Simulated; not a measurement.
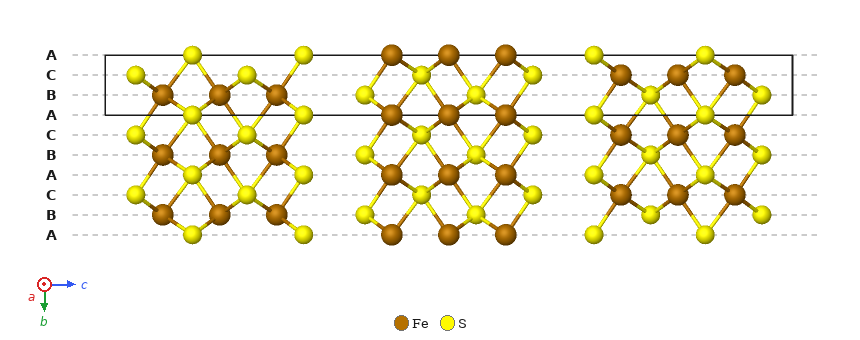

Projection along an edge of the hexagonal mesh, stacking direction c to the right. The dashed lines mark the three columns A (0, 0), B (1/3, 2/3) and C (2/3, 1/3). The sequence starts with the first layer at or above the cell's origin.

The compound is Fe₃S₄ (space group R-3m, No. 166), taken as the input geometry of an electronic-structure calculation (not necessarily at equilibrium).

> Give the sequence of layers in one repeat, with element and column.

S(C) – Fe(B) – S(A) – Fe(B) – S(C) – Fe(B) – S(A) – S(B) – Fe(A) – S(C) – Fe(A) – S(B) – Fe(A) – S(C) – S(A) – Fe(C) – S(B) – Fe(C) – S(A) – Fe(C) – S(B) (21 layers in 34.50 Å).

> How are the S layers alone stacked?

S layers alone: CACABCBCABAB, a mixed type, (cchh) in Jagodzinski's notation.

> Which positions between or in the S layers do the other atoms fill?

Fe: nine octahedral sites (per hexagonal cell). Three of the twelve gaps between S layers are empty, 3.07 Å wide.

Heights of the layers:

| layer | atoms (column) | height (Å) | to next (Å) |
| --- | --- | --- | --- |
| 1 | S(C) | 1.54 | 1.35 |
| 2 | Fe(B) | 2.89 | 1.49 |
| 3 | S(A) | 4.38 | 1.37 |
| 4 | Fe(B) | 5.75 | 1.37 |
| 5 | S(C) | 7.12 | 1.49 |
| 6 | Fe(B) | 8.61 | 1.35 |
| 7 | S(A) | 9.96 | 3.07 |
| 8 | S(B) | 13.04 | 1.35 |
| 9 | Fe(A) | 14.39 | 1.49 |
| 10 | S(C) | 15.88 | 1.37 |
| 11 | Fe(A) | 17.25 | 1.37 |
| 12 | S(B) | 18.62 | 1.49 |
| 13 | Fe(A) | 20.11 | 1.35 |
| 14 | S(C) | 21.46 | 3.07 |
| 15 | S(A) | 24.54 | 1.35 |
| 16 | Fe(C) | 25.89 | 1.49 |
| 17 | S(B) | 27.38 | 1.37 |
| 18 | Fe(C) | 28.75 | 1.37 |
| 19 | S(A) | 30.12 | 1.49 |
| 20 | Fe(C) | 31.61 | 1.35 |
| 21 | S(B) | 32.96 | 3.07 |

The run behind this (7 atoms in its input) took 23 s on 2 threads (processor not recorded). The program was a development build.
